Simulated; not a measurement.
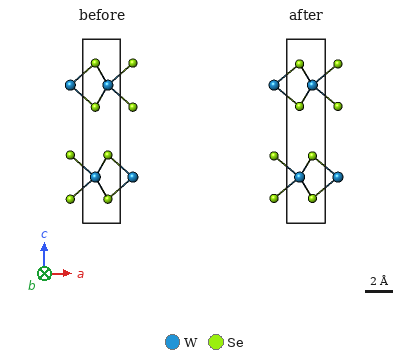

The structure of a crystal of WSe2 (set up in P6_3/mmc) before (left) and after (right) a relaxation, at one scale.

Style: ball-and-stick. Shown: the cell of the calculation, along the b axis.

Case: uniaxial strain along c of +2.0 %; a, b and atoms relaxed.

Level of theory: DFT r2SCAN, scalar-relativistic, plane waves, PAW. (plane-wave cutoff 500 eV; k-point mesh 12 × 12 × 2; occupations gaussian; smearing width 0.02 eV; no spin polarisation; cell relaxed at fixed c, angles; force threshold 0.008 eV/Å; at most 40 steps)

Q: Describe what moved and what it gained.

A: The run was cut off at its time limit before the relaxation converged, so the last structure is only a point on the way. The largest moves relative to the cell, 0.061 Å, are those of Se atoms. W stays in place. The volume changes by +4.2 %, with a = b 3.299 → 3.368 Å (+2.1 %), c unchanged at 14.003 Å. Near-neighbour distances that change, for instance: Se–W 2.539 → 2.529 Å. Bond angles that change, for instance: Se–W–Se 82.8° → 79.5°, W–Se–W 81.0° → 83.5°, Se–W–Se 81.0° → 83.5°. The space group stays P6_3/mmc (No. 194). The energy rises by 11.2 meV per atom in 0 accepted moves (1 points after the start). Largest force component: 0.19 eV/Å at the start, 0.5 eV/Å at the end. The pressure goes from −0.25 to −0.26 GPa. The line search rejected the trial step at point 1 of the run, counted from 0. Cost: 6.4 min on 1 thread of Intel(R) Xeon(R) Processor @ 2.50GHz (Skylake/Cascade Lake), with other jobs on the host, peak memory 1 GiB.

Limits of the set-up: without a dispersion correction the spacing of layers or molecules that only dispersion holds together is unreliable.
